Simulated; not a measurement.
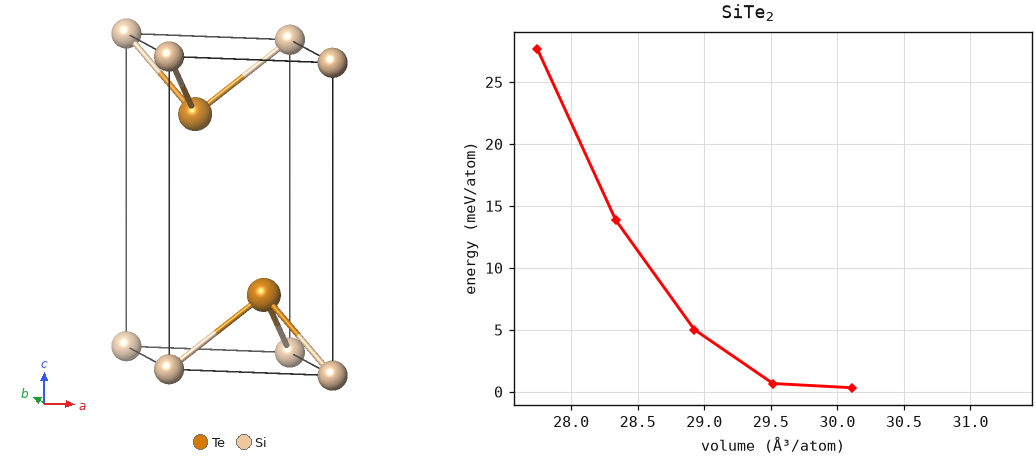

The picture above shows the energy against volume for SiTe₂, space group P-3m1 (No. 164). The conventional cell is drawn beside the plot.

Cell as given: a = 3.800 Å, b = 3.800 Å, c = 7.079 Å, α = 90.00°, β = 90.00°, γ = 120.00°; 3 atoms.

Calculation: plane-wave DFT, no spin polarisation; energies at scaled volumes of the given cell, shape and fractions fixed, counted from the fit's minimum, third-order Birch-Murnaghan fit. Level: PBE.

k mesh 8×8×4; occupations Fermi–Dirac; smearing width 0.05 eV; potentials built-in PAW; wave cutoff 420 eV; density cutoff 1680 eV.

The points at volume 30.70 Å³/atom and 31.29 Å³/atom are left out of the plot. What values does the calculation give there?

```json
{"volume (Å³/atom)": "30.70", "energy (meV/atom)": "3.56"}
{"volume (Å³/atom)": "31.29", "energy (meV/atom)": "10.01"}
```

Caveats: the atomic fractions, and in a volume scan the shape, are frozen while scaling, which makes layered, chain and framework solids too stiff.

Cost: a run of the PBE equation of state behind this (3 atoms in its input) needed 18 s (wall time) on one thread of Intel Xeon at 2.3 GHz. The host was shared with other jobs. The program was a development build.
